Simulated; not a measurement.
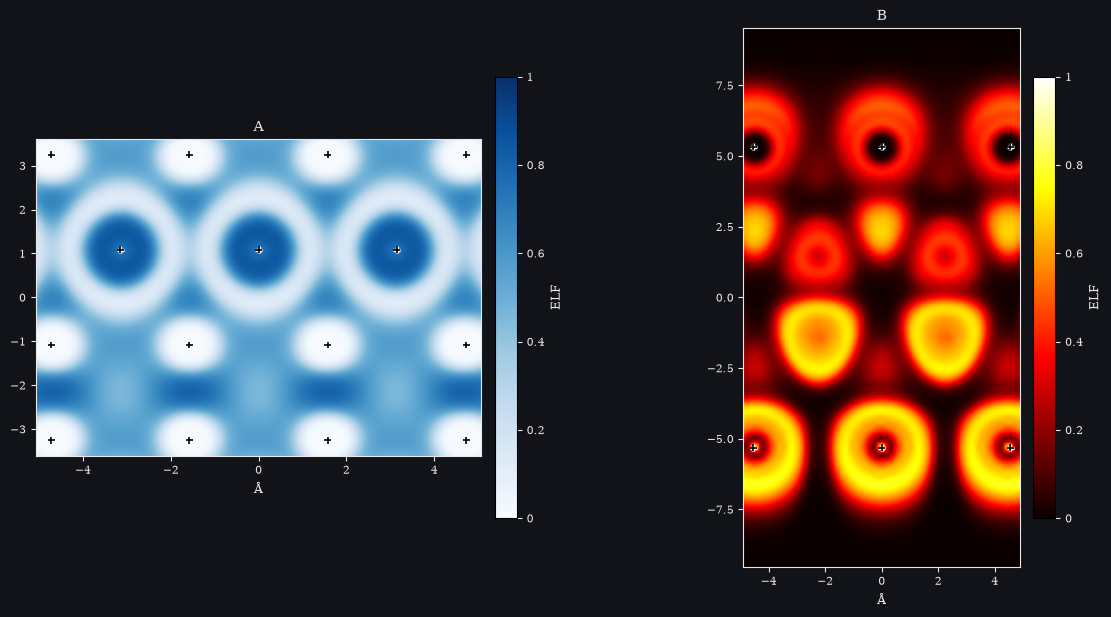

The ELF of 2 systems, each on a plane through atoms (crosses mark nuclei in the plane).

These are results of an electronic-structure code, DFT PBEsol, scalar-relativistic, plane waves, PAW, not measurements.

System 1: HfBe₂, the (110) plane of the conventional cell. Space group P6/mmm; a cell that goes back to a database of computed crystals (as listed there, or changed since), not necessarily the ambient phase.

System 2: PbI₂ (slab), the (010) plane of the calculation cell, a cut from vacuum to vacuum. Not relaxed (largest force 1.4 eV/Å).

```yaml
crystal:
  lattice:
    - [4.54048, 0.00000, 0.00000]
    - [-2.27024, 7.26860, 0.00000]
    - [0.00000, 0.00000, 25.64968]
  atoms:
    - { symbol: I, position: [0.64225, 0.28450, 0.29240] }
    - { symbol: I, position: [0.90653, 0.81305, 0.36885] }
    - { symbol: Pb, position: [0.54878, 0.09755, 0.40602] }
    - { symbol: I, position: [0.19103, 0.38205, 0.44319] }
    - { symbol: I, position: [0.45530, 0.91061, 0.51964] }
    - { symbol: Pb, position: [0.09755, 0.19511, 0.55681] }
    - { symbol: I, position: [0.73980, 0.47961, 0.59398] }
    - { symbol: I, position: [0.00408, 0.00816, 0.67043] }
    - { symbol: Pb, position: [0.64633, 0.29266, 0.70760] }
```

### Which map belongs to which system?

Panel A is system 1, HfBe₂: the plane holds Be and Hf. Be–Be (2.17 Å): the ELF peaks at about 0.80 between the atoms. Panel B is system 2, PbI₂: the plane holds I and Pb.

Wall time of the runs: PBEsol cell relaxation (3 atoms), 38 s on 2 threads of Arm Neoverse N1; PBEsol single point (9 atoms), 95 s on 2 threads of Arm Neoverse V2. Launch command: `dft run input.yaml --threads 2 --pin off --max-ram 4096MiB --backend cpu --events-out ev --progress --plain --runs-dir out`. This isn't a like-for-like benchmark. The hosts were shared, so the times are rough. The program was a development build.
